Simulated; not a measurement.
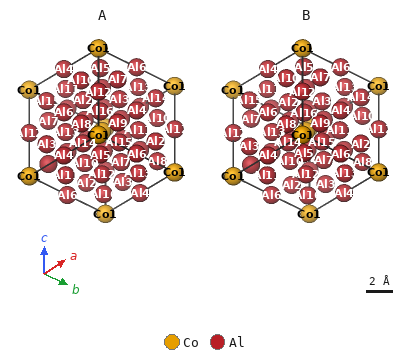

Two geometries of a defect cell of composition Al15Co (coarse preliminary run), drawn at one scale. One is the start of a relaxation, the other its converged end. Style: spheres-only. Shown: the conventional cell (2 times the calculation's cell), from a free direction. Lengths and directions refer to the drawn axes.

These are results of DFT PBE, scalar-relativistic, plane waves, PAW, not measurements. Settings: plane-wave cutoff 420 eV; k-point mesh 1 × 1 × 1; occupations gaussian; smearing width 0.1 eV; collinear spin; atoms relaxed in a fixed cell; force threshold 0.025 eV/Å; at most 45 steps.

Which geometry has the lower energy?

Answer. Structure B is the relaxed one. Case: Co on a Al site (a), charge +0, atoms relaxed at the host's cell. The largest moves, 0.19 Å, are those of 12 atoms (Al2, Al3, Al5, Al7 and others). Al10 goes along [1 0 1]. Co stays in place. The cell stays as it was. Near-neighbour distances that change, for instance: Al10–Al11 2.858 → 3.063 Å, Al11–Al12 2.858 → 3.051 Å, Al10–Al13 2.858 → 2.665 Å, Co1–Al10 2.858 → 2.665 Å. The energy falls by 1.121 eV per cell of the calculation in 3 accepted moves (5 points after the start). Largest force component: 0.59 eV/Å at the start, 0.0062 eV/Å at the end. The line search rejected the trial step at point 2 of the run, counted from 0. 1 step only repeated the SCF at the same geometry. The run took 10 s on 4 threads of Arm Neoverse N1 (shared host), peak memory 0.44 GiB.

Limits of the set-up: the k-point mesh may be coarse for a cell with partly filled bands; the periodic images lie only 7.0 Å apart, so the values are limited by the cell's size.
